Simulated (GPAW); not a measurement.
Input of the run:

```python
from ase import Atoms
from ase.dft.bandgap import bandgap
from ase.io import write
from ase.units import GPa
from gpaw import GPAW, PW, setup_paths

setup_paths.insert(0, '.')

atoms = Atoms(['Si', 'Si'],
              cell=[[0.0, 2.6946326746, 2.6946326746],
                    [2.6946326746, 0.0, 2.6946326746],
                    [2.6946326746, 2.6946326746, 0.0]],
              scaled_positions=[[0.5, 0.5, 0.5],
                                [0.75, 0.75, 0.75]],
              pbc=True)

calc = GPAW(mode=PW(600),
            xc='PBEsol',
            kpts={'size': (8, 8, 8), 'gamma': True},
            occupations={'name': 'fermi-dirac', 'width': 0.05},
            nbands=11,
            convergence={'density': 1e-05, 'energy': 1e-05},
            maxiter=150,
            txt='gpaw.txt')
atoms.calc = calc
energy = atoms.get_potential_energy()
forces = atoms.get_forces()
stress = atoms.get_stress()
calc.write('gs.gpw')
write('result.traj', atoms)
print(f'Energy: {energy:.6f} eV')
print('Forces (eV/A):')
print(forces.round(4))
print('Stress (GPa):', (stress / GPa).round(3))
print('Fermi level:', round(calc.get_fermi_level(), 4), 'eV')
print(f'Gap: {bandgap(calc)[0]:.4f} eV, direct: {bandgap(calc, direct=True)[0]:.4f} eV')

path = atoms.cell.bandpath('GXWKGLUWLK,UX', npoints=80, eps=1e-4)
bs_calc = calc.fixed_density(kpts=path, symmetry='off', nbands=20,
                             convergence={'bands': 'CBM+6.0', 'eigenstates': 1e-6}, txt='bands.txt')
bs = bs_calc.band_structure()
bs.write('bs.json')
print(f'Gap on the path: {bandgap(bs_calc)[0]:.4f} eV')
```

System: diamond-type Si, space group Fd-3m (No. 227), 2 atoms in the primitive cell.

Method: PBEsol, PAW data sets generated in the run's folder for this functional, no spin polarisation, no spin-orbit coupling, 8×8×8 k mesh, 600 eV cutoff (GPAW).

What does the calculation give for the electronic structure? The path is Γ–X–W–K–Γ–L–U–W–L–K|U–X.

A semiconductor. The gap along this path is 0.42 eV and indirect, from the valence-band top at Γ to the conduction-band bottom between Γ and X; the smallest direct gap is 2.53 eV, at Γ. Three bands meet at the valence-band top at Γ: it is triply degenerate (spin aside). The direct gaps are 3.56 eV at U, 2.53 eV at Γ and 3.56 eV at K.

The cell is under a strain of −1 % (hydrostatic). LDA, GGA and most meta-GGA functionals understate gaps.

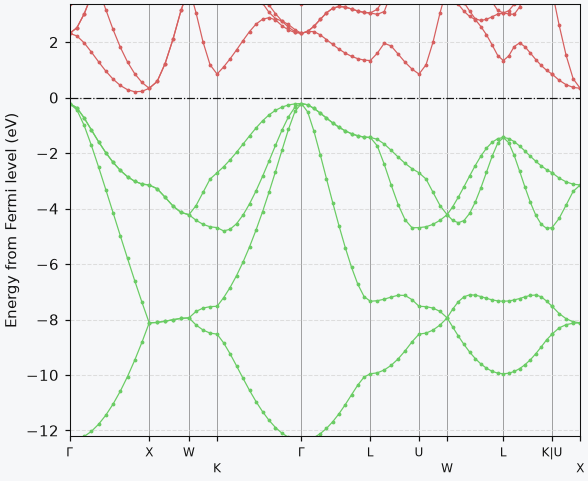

Band structure. Energies are counted from the Fermi level.

The PBEsol band structure behind this (2 atoms in its input) took 28 s (wall time) on one thread of Arm Neoverse V1. The host was shared, so the time is rough.
